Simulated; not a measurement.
System: Co, space group Fm-3m (No. 225).

Structure:
```xyz
1
Lattice="0.0000 1.7721 1.7721 1.7721 0.0000 1.7721 1.7721 1.7721 0.0000" Properties=species:S:1:pos:R:3 pbc="T T T"
Co    0.0000    0.0000    0.0000
```

Method: volume and cell lengths of one structure relaxed by several density functionals; plane waves with PAW datasets, Γ-centred k mesh. All runs: collinear spin. The state reached is ferromagnetic.

- occupations: Gaussian
- smearing width: 0.1 eV

The space group named is that of the starting cell.

What does the calculation give for the volume by functional? The cases: PBE+D3(BJ); PBE; PBEsol.

PBEsol gives 10.427 Å³/atom, PBE+D3(BJ) 10.598 Å³/atom and PBE 10.907 Å³/atom.

| functional | volume (Å³/atom) |
| --- | --- |
| PBE+D3(BJ) | 10.598 |
| PBE | 10.907 |
| PBEsol | 10.427 |

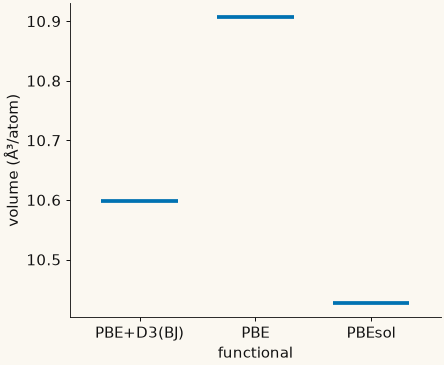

Wall times, where recorded: PBE cell relaxation, 38 s; PBE+D3(BJ) cell relaxation, 40 s; PBEsol cell relaxation, 54 s. They ran on one thread of Arm Neoverse V1. Each time covers all that its run computed. The hosts were shared with other jobs. The program was a development build.
